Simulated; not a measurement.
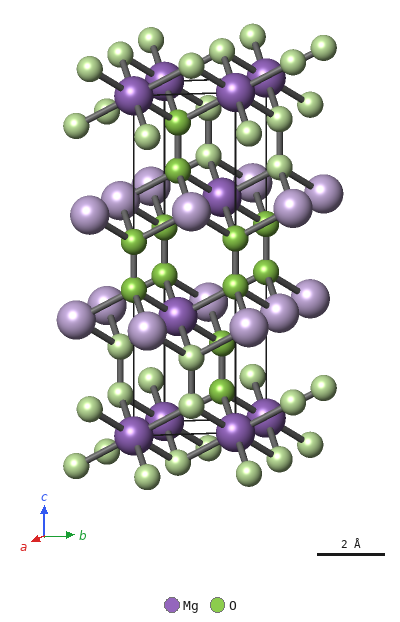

Figure 1. The starting structure (ball-and-stick view of the cell 3 times as large as that of the calculation, set on its symmetry axes, seen slightly off an axis; neighbours outside the cell are drawn fainter). Near neighbours in the crystal (not all of them lie inside the picture): Mg has 6 O at 2.05 Å; O has 3 Mg at 2.05 Å and 1 O at 1.45 Å.

# Run report: MgO$_{2}$, geometry relaxation

The run: geometry relaxation of MgO$_{2}$ (R-3m, 3 atoms in the cell). Method and program: DFT LDA, scalar-relativistic, plane waves, PAW, PAW set soft_1, no spin polarisation.

The structure derives from a Materials Project entry.

Output:
```
Warning: [file] the record states the generating functional pbe (its physics header spells it `PBE`), which answers neither for hamiltonian.xc's functional nor for the lda family's — results may be inconsistent (PPs are generated against a specific XC)
Warning: [file] the record states the generating functional pbe (its physics header spells it `PBE`), which answers neither for hamiltonian.xc's functional nor for the lda family's — results may be inconsistent (PPs are generated against a specific XC)
Engine: dft, aarch64-unknown-linux-gnu
Pseudopotentials: kind: paw
Pseudopotential: Mg, paw, valence charge 10, recommended cutoff 420 eV (normal), [file]
Pseudopotential: O, paw, valence charge 6, recommended cutoff 420 eV (normal), [file]
Functional definition: SPW92
  exchange = slater_x
  correlation = pw_c
Crystal: 3 atoms, lattice volume = 28.820 Å³
Basis set: ecut = 520 eV, 769 PW (Γ)
Bands: 15, of which v1, the nominal top of the filled ones, is band 11 counted from 1 (10 counted from 0)
Symmetry: 12 space group operations
Space group: R-3m (ITA 166), of the structure as read, at distance tolerance 3.1e-5 Å
k-points: 85 of 729
Non-local potential: Mg, projectors of the file, l = 0: 3, l = 1: 2, l = 2: 1
Non-local potential: O, projectors of the file, l = 0: 2, l = 1: 2, l = 2: 1
PAW form: soft (Blöchl's): semilocal exchange-correlation on the pseudo side does not see the compensation charge
PAW frozen core: Mg, regenerated for the run's functional, and the local potential with it (the file was generated under x = pbe(κ = 0.804, μ = 0.2195149727645171), c = pbe(β = 0.06672455060314922))
PAW frozen core: O, regenerated for the run's functional, and the local potential with it (the file was generated under x = pbe(κ = 0.804, μ = 0.2195149727645171), c = pbe(β = 0.06672455060314922))
PAW one-centre angular grid: Mg, 110 points (default); XC on 64 Gauss nodes
PAW one-centre angular grid: O, 110 points (default); XC on 64 Gauss nodes
Initial density: superposition of atomic densities (chi_scale 0.1, normalization cell, long waves kept (reshape's long-wave potential 0.01 eV rms))
Initial wavefunctions: pseudopotential atomic-orbital guess
Functional: x = slater, c = lda
SCF iter   1: F=—  HF=-3013.728889 eV  |F-HF|=—  |Δ(HF+E_count)|=         —  Δρ=1.39e-1  dr2=3.63e0  ethr=3.10e-3  ⟨swp⟩=6.0  Hψ=7422  notcnv=0
preconditioner: auto → none  [insulator: Δε(μ)=3.314 eV  Ē_g=16.574 eV  σ=0.020 eV  W_gap=1.00  n_scr=8 (ndim 8)  ℏωp=25.9 eV  f_vac=0.000  D(μ)=0.00/eV (n_scr^D=0)  ε∞_Penn≈3.4]
SCF iter   2: F=—  HF=-3012.299391 eV  |F-HF|=—  |Δ(HF+E_count)|=    1.43e0  Δρ=5.37e-2  dr2=3.28e-1  ethr=3.10e-3  ⟨swp⟩=3.0  Hψ=3442  notcnv=0
SCF iter   3: F=—  HF=-3012.198702 eV  |F-HF|=—  |Δ(HF+E_count)|=   1.01e-1  Δρ=1.22e-2  dr2=1.46e-2  ethr=1.49e-3  ⟨swp⟩=3.1  Hψ=2368  notcnv=0
SCF iter   4: F=—  HF=-3012.197424 eV  |F-HF|=—  |Δ(HF+E_count)|=   1.28e-3  Δρ=8.17e-4  dr2=8.80e-5  ethr=6.65e-5  ⟨swp⟩=2.4  Hψ=3068  notcnv=0
SCF iter   5: F=—  HF=-3012.197505 eV  |F-HF|=—  |Δ(HF+E_count)|=   8.11e-5  Δρ=2.02e-4  dr2=4.14e-6  ethr=4.00e-7  ⟨swp⟩=2.7  Hψ=2333  notcnv=0
SCF iter   6: F=-3012.197512 eV  HF=-3012.197512 eV  |F-HF|=2.14e-9  |Δ(HF+E_count)|=   6.73e-6  Δρ=8.82e-6  dr2=1.22e-8  ethr=4.55e-10  ⟨swp⟩=7.7  Hψ=9636  notcnv=0
SCF 1 converged in 6 iterations: F = -3012.197512 eV  dr2 = 1.22e-8
  greatest PAW one-centre occupation: 1.000 electrons in one spin orbital (limit 2), on the Mg atom at site 0 (counted from 0), in its partial waves of l = 1
relax step   1: F+E_penalty+E_count = -3012.19751159 eV  Δ(F+E_penalty+E_count) = +0.000e0 eV  max|allowed force component| = 2.865e-3 eV/Å  Δτ_max = 0.0000 Å  P = -0.040 GPa  Ω = 28.820 Å³  (6 SCF iters, dr2 threshold 1.00e-7 eV, accepted)
Crystal: 3 atoms, lattice volume = 28.815 Å³
Initial density: handed on by an earlier stage of this run
Initial wavefunctions: those handed on with the density
iter 1 solved again at ethr=5.06e-9 eV; its pass at ethr=3.10e-3 eV (dr2=1.11e-6 eV) is discarded
SCF iter   1: F=—  HF=-3012.197518 eV  |F-HF|=—  |Δ(HF+E_count)|=         —  Δρ=1.39e-4  dr2=1.36e-6  ethr=5.06e-9  ⟨swp⟩=2.0  Hψ=8055  notcnv=0
preconditioner: auto → none  [insulator: Δε(μ)=2.718 eV  Ē_g=16.789 eV  σ=0.020 eV  W_gap=1.00  n_scr=8 (ndim 8)  ℏωp=25.9 eV  f_vac=0.024  D(μ)=0.00/eV (n_scr^D=0)  ε∞_Penn≈3.4]
SCF iter   2: F=—  HF=-3012.197517 eV  |F-HF|=—  |Δ(HF+E_count)|=   2.62e-7  Δρ=6.13e-5  dr2=1.79e-7  ethr=5.06e-9  ⟨swp⟩=2.0  Hψ=1734  notcnv=0
SCF iter   3: F=—  HF=-3012.197517 eV  |F-HF|=—  |Δ(HF+E_count)|=   1.23e-8  Δρ=1.77e-5  dr2=2.93e-8  ethr=8.15e-10  ⟨swp⟩=2.2  Hψ=1756  notcnv=0
SCF iter   4: F=-3012.197517 eV  HF=-3012.197517 eV  |F-HF|=7.40e-10  |Δ(HF+E_count)|=   2.73e-9  Δρ=4.34e-6  dr2=1.72e-9  ethr=1.04e-10  ⟨swp⟩=7.6  Hψ=6773  notcnv=0
SCF 2 converged in 4 iterations: F = -3012.197517 eV  dr2 = 1.72e-9
relax step   2: F+E_penalty+E_count = -3012.19751745 eV  Δ(F+E_penalty+E_count) = -5.859e-6 eV  max|allowed force component| = 6.168e-4 eV/Å  Δτ_max = 0.0002 Å  P = -0.042 GPa  Ω = 28.815 Å³  energy of the carried Pulay correction = -2.450e-7 eV  (4 SCF iters, dr2 threshold 2.28e-8 eV, accepted)
Initial wavefunctions: pseudopotential atomic-orbital guess (no wavefunctions were taken with the density)
iter 1 solved again at ethr=1.10e-7 eV; its pass at ethr=3.10e-3 eV (dr2=2.43e-5 eV) is discarded
SCF iter   1: F=—  HF=-3012.197518 eV  |F-HF|=—  |Δ(HF+E_count)|=         —  Δρ=3.93e-6  dr2=1.15e-9  ethr=1.10e-7  ⟨swp⟩=4.3  Hψ=10992  notcnv=0
eigensolver tolerance schedule: the retry pair's looser diagonalisation over-reported the residual by 21055.79 of it (diagonalisation noise at 2.98 of the residual, at the tolerance the schedule requests for it); recorded, not acted on — ethr = c·dr2/N_el stays at c = 1.0e-1
SCF iter   2: F=—  HF=-3012.197518 eV  |F-HF|=—  |Δ(HF+E_count)|=   3.08e-7  Δρ=1.71e-6  dr2=1.54e-10  ethr=5.24e-12  ⟨swp⟩=3.2  Hψ=2988  notcnv=0
SCF iter   3: F=-3012.197518 eV  HF=-3012.197518 eV  |F-HF|=1.09e-11  |Δ(HF+E_count)|=  3.59e-11  Δρ=7.02e-7  dr2=2.25e-11  ethr=1.00e-12  ⟨swp⟩=6.6  Hψ=6576  notcnv=0
SCF 3 converged in 3 iterations: F = -3012.197518 eV  dr2 = 2.25e-11
relax step   3: F+E_penalty+E_count = -3012.19751788 eV  Δ(F+E_penalty+E_count) = -4.289e-7 eV  max|allowed force component| = 6.461e-4 eV/Å  Δτ_max = 0.0000 Å  P = -0.042 GPa  Ω = 28.815 Å³  stress off target by 4.70e-2 GPa  SCF on the basis re-selected at this cell (its energy is not comparable with the rows above)  (3 SCF iters)
```

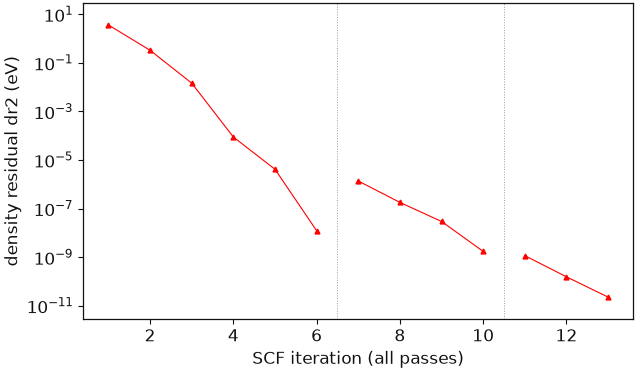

Figure 2. Convergence of the self-consistent field: density residual dr2 against the SCF iteration. The dotted lines part the SCF passes of the relaxation: geometry steps, rejected trials and re-solves on a re-selected basis. The passes take 6, 4 and 3 iterations.

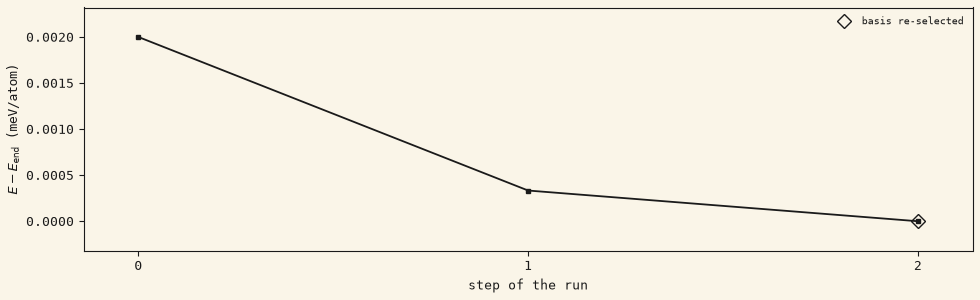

Figure 3. Progress of the relaxation, step by step (the first geometry is step 0 here and step 1 in the log). The atoms keep their places relative to the cell (all moves are under 0.005 Å). The space group stays R-3m (No. 166). The energy falls by next to nothing (0.0 meV per atom) in 1 geometry step. Largest force component: 0.0029 eV/Å at the start, 0.00065 eV/Å at the end. Pressure: −0.04 GPa at the start and −0.04 GPa at the end. A last SCF at the same geometry on a re-selected plane-wave basis shifts the energy by next to nothing (0.0 meV per atom).

```
basis re-selected at this cell: Δ(F+E_penalty+E_count) = -4.289e-7 eV, ΔP = +0.000 GPa vs the last step (what re-selecting the basis moved, of the pressure what is left beyond the Pulay correction that the steps carried, after the strain that the cell walked since its last selection, with what the two solves' SCF thresholds leave and, on support functions, any second-order correction that the steps lacked; it is no measure of the basis error at this ecutwfc). This SCF's stress stands 4.70e-2 GPa from its target on what of the cell is left free (relax.cell.stress_tol is 5.00e-2 GPa) and its largest allowed force component is 6.46e-4 eV/Å (relax.f_tol is 5.00e-3 eV/Å): within both
SCF converged after 3 iterations
Free energy (F): -3012.197518 eV
Harris-Foulkes:  -3012.197518 eV  (|F-HF|=1.09e-11)
Internal energy: -3012.197518 eV  (E = F + TS)
E sigma→0 (E₀):  -3012.197518 eV
Fermi energy:    8.344021 eV
--- Per-component energies (eV) ---
  E_band       = -341.890185
  E_kinetic    = 407.930494
  E_local      = -2173.001064  (includes V_loc(G=0)·N_el)
  E_nonlocal   = 304.777237
  E_hartree    = 732.657444
  E_xc         = -167.829759
  E_vxc        = -216.169045  (∫ρ·V_xc dr)
  E_paw        = -582.055152  (= ΣΔE_a)
  E_vpaw       = -130.743152  (= ΣTr[D̂ρ^β])
  E_aug_tail   = 0.000415  (compensation charges beyond the density's cutoff)
  E_ewald      = -1535.021456
  E_core_change = 0.344322  (= ΣΔE_core)
  E_smearing   = -0.000000  (= −TS)
  E_closure    = -0.000000  (closes the sum)
  Σ components = -3012.197518   (vs F -3012.197518, Δ=0.00e0)
--- Forces (eV/Å), atoms counted from 1 ---
  atom   1  Mg    -0.00000000     0.00000000    -0.00000000
  atom   2  O      0.00000000    -0.00000000    -0.00064610
  atom   3  O     -0.00000000     0.00000000     0.00064610
  max |Σ_I F_I| component: 2.31e-18 eV/Å
--- Stress (GPa, compression-positive) ---
       -0.039932       0.000000       0.000000
        0.000000      -0.039932       0.000000
        0.000000       0.000000      -0.047025
  P = ⅓ Tr σ = -0.0423 GPa (-0.423 kbar)
--- Band table (eV; the first three rows and the last of 85) ---
  k-point 0: bands = ["-65.5252", "-32.9716", "-32.9447", "-32.9447", "-14.8547", "-7.2576", "-1.3739", "3.3391", "3.3391", "6.1167", "6.1167", "11.6865", "12.1744", "19.3961", "20.9795"]
  k-point 1: bands = ["-65.5247", "-32.9708", "-32.9507", "-32.9459", "-14.7872", "-7.3019", "-1.2691", "2.9622", "3.2886", "6.0108", "6.0595", "11.9567", "12.4011", "19.4039", "20.7112"]
  k-point 2: bands = ["-65.5236", "-32.9693", "-32.9653", "-32.9490", "-14.6110", "-7.4125", "-0.9997", "2.0968", "3.1642", "5.8156", "5.9175", "11.9629", "13.4918", "19.0464", "19.6336"]
  k-point 84: bands = ["-65.5246", "-32.9767", "-32.9506", "-32.9461", "-14.2850", "-9.1195", "1.5854", "2.5400", "2.7374", "6.6575", "6.9430", "9.8669", "12.2918", "17.0877", "20.2197"]
--- Relaxed structure (2 steps of the walk, 2 accepted, 1 SCFs on fresh bases) ---
  F+E_penalty+E_count = -3012.19751788 eV   max|allowed force component| = 6.461e-4 eV/Å   (the final SCF, on the basis selected at the relaxed cell)
  cell:  # Å, volume = 28.8150 Å³
    - [1.5581564100391716, 0.8996020227756568, 3.4261513665785506]
    - [-1.5581564100391716, 0.8996020227756568, 3.4261513665785506]
    - [3.0876612645847357e-34, -1.7992040455513136, 3.4261513665785506]
  atoms:
    - { symbol: Mg, position: [-1.6594312110327156e-38, -2.311289515393613e-37, 2.4772326364968845e-37] }
    - { symbol: O, position: [0.4294332806539867, 0.4294332806539867, 0.4294332806539867] }
    - { symbol: O, position: [0.5705667193460134, 0.5705667193460134, 0.5705667193460134] }
```

Trajectory as extended XYZ (Å, eV, eV/Å), 3 frames, from step=1 to step=3:
```
3
Lattice="1.5585 0.8998 3.4250 -1.5585 0.8998 3.4250 0.0000 -1.7997 3.4250" Properties=species:S:1:pos:R:3:forces:R:3 step=1 energy=-3012.19751 pressure_GPa=-0.04
Mg    0.0000    0.0000    0.0000    0.0000   0.0000   0.0000
O     0.0000    0.0000    4.4122    0.0000   0.0000  -0.0029
O     0.0000    0.0000    5.8627    0.0000   0.0000   0.0029
3
Lattice="1.5582 0.8996 3.4262 -1.5582 0.8996 3.4262 0.0000 -1.7992 3.4262" Properties=species:S:1:pos:R:3:forces:R:3 step=2 energy=-3012.19752 pressure_GPa=-0.04
Mg    0.0000    0.0000    0.0000    0.0000   0.0000   0.0000
O     0.0000    0.0000    4.4139    0.0000   0.0000  -0.0006
O     0.0000    0.0000    5.8645    0.0000   0.0000   0.0006
3
Lattice="1.5582 0.8996 3.4262 -1.5582 0.8996 3.4262 0.0000 -1.7992 3.4262" Properties=species:S:1:pos:R:3:forces:R:3 step=3 energy=-3012.19752 pressure_GPa=-0.04
Mg    0.0000    0.0000    0.0000    0.0000   0.0000   0.0000
O     0.0000    0.0000    4.4139    0.0000   0.0000  -0.0006
O     0.0000    0.0000    5.8645    0.0000   0.0000   0.0006
```

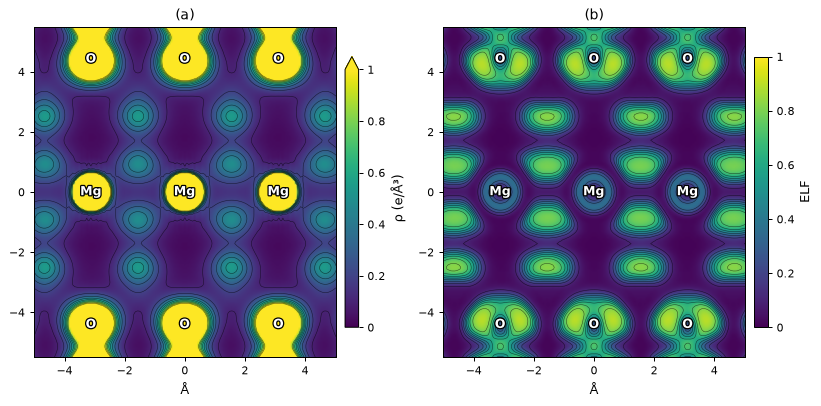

Figure 4. (a) valence electron density; (b) ELF on the (100) plane of the conventional cell. The section cuts through Mg and O sites. Away from the nuclei the density in this plane falls to 0.03 e/Å³ at its lowest. The plotted fields are those of the smooth pseudo-waves, so they aren't physical inside the PAW spheres.

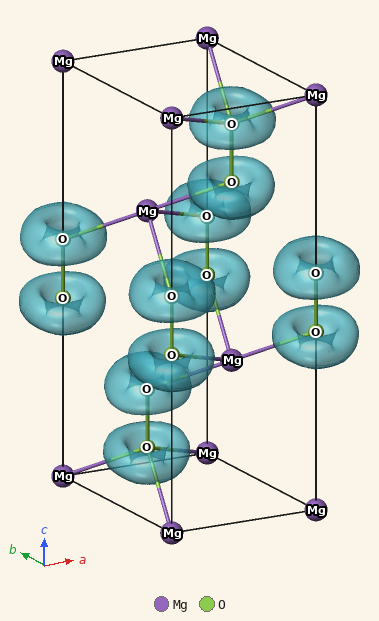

Figure 5. Isosurface of the electron localisation function at 0.8 (cyan), seen at an oblique angle. Only the valence region is drawn (cores and ρ < 0.01 e/Å³ removed). Sticks mark near contacts. The outline is the cell set on symmetry axes. Along the contacts the grid gives the following. O–O (1.45 Å): the ELF peaks at about 0.75 between the atoms (a shared electron pair). Mg–O (2.05 Å): the ELF is about 0.40 at the midpoint.

This output came from the following input.

The input:
```yaml
crystal:
  lattice:
    - [1.5585494187, 0.8998289264, 3.4249661764]
    - [-1.5585494187, 0.8998289264, 3.4249661764]
    - [0.0, -1.7996578528, 3.4249661764]
  atoms:
    - { symbol: Mg, position: [0.0, 0.0, 0.0] }
    - { symbol: O, position: [0.4294126981, 0.4294126981, 0.4294126981] }
    - { symbol: O, position: [0.5705873019, 0.5705873019, 0.5705873019] }
basis:
  ecutwfc: 520.0
kpoints:
  mp_grid: { grid: [9, 9, 9] }
hamiltonian:
  xc: lda
  pseudopotentials: { kind: paw, paw: { folder: soft_1 } }
scf:
  occupations: { method: gaussian, width: 0.02 }
output:
  forces: true
  stress: true
  eigenvalues: true
  write_density: true
  write_potential: true
  elf: true
  volumetric_format: npy
relax:
  adjacent_minimum: "off"
  f_tol: 0.005
  max_steps: 80
  cell: { stress_tol: 0.05 }
```

Launch command:
```bash
dft run input.yaml --threads 2 --pin off --max-ram 4096MiB --backend cpu --events-out ev --progress --plain --runs-dir out
```

Key numbers:

```tsv
quantity	value
outcome	converged
space group (tolerance 0.01 Å)	R-3m (166)
electrons treated	22
free energy	−3012.1975 eV
Fermi energy	8.344 eV
gap on the k-point mesh	2.72 eV
pressure	−0.04 GPa
final volume	28.82 Å³
largest force (length of the vector) at the end	0.001 eV/Å
final cell	a = 3.870 Å, b = 3.870 Å, c = 3.870 Å, α = 47.49°, β = 47.49°, γ = 47.49°
hardware	2 threads of Arm Neoverse N1, 98 GiB of memory available, shared host
wall time	8.3 s (CPU time 16 s)
peak memory	0.33 GiB
```

Notes:

Warnings of the run: the PAW datasets were made with another functional.
